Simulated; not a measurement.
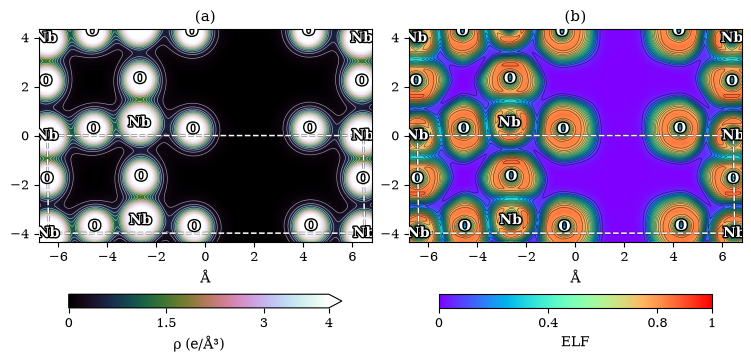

Figure 1: Nb$_{2}$O$_{5}$. (a) valence pseudo-density; (b) ELF on the (010) plane of the conventional cell.

Space group C2/m; a cell that goes back to a database of computed crystals (as listed there, or changed since), not necessarily the ambient phase.

Level of theory: DFT r2SCAN, scalar-relativistic, plane waves, PAW.

Core electrons are frozen (PAW), and the valence fields are smoothed inside the atomic spheres.

Interpret the plot.

Answer. The section cuts through Nb and O sites. Nb–O (1.77 Å): ρ is about 1.5 e/Å³ halfway; the ELF peaks at about 0.80 in the valence shell of O, 0.5 Å from its nucleus, and drops to about 0.30 between the two atoms. Nb–O (1.90 Å): ρ is about 1.1 e/Å³ halfway; the ELF peaks at about 0.80 in the valence shell of O, 0.5 Å from its nucleus, and drops to about 0.25 between the two atoms: no shared electron pair shows on this line. Between the atoms the lowest density in this plane is 0.002 e/Å³. The features right at Nb lie inside the PAW spheres, where the map follows smoothed inner orbitals and isn't to be read closely.

Does the calculation give a band gap?

Answer. It is gapped, with a Kohn–Sham gap of 2.7 eV at the computed k-points (the band edges may lie off the mesh, which would make the gap smaller).

Timing: a run of the r2SCAN single point behind this (7 atoms in its input) took 17 s of wall time on 2 threads of Intel Xeon Platinum 8259CL (Skylake/Cascade Lake), with a peak memory of 0.88 GiB. The command was `dft run input.yaml --threads 2 --pin off --max-ram 5120MiB --backend cpu --events-out ev --progress --plain --runs-dir out`. The host was shared, so the time is rough. The program was a development build.
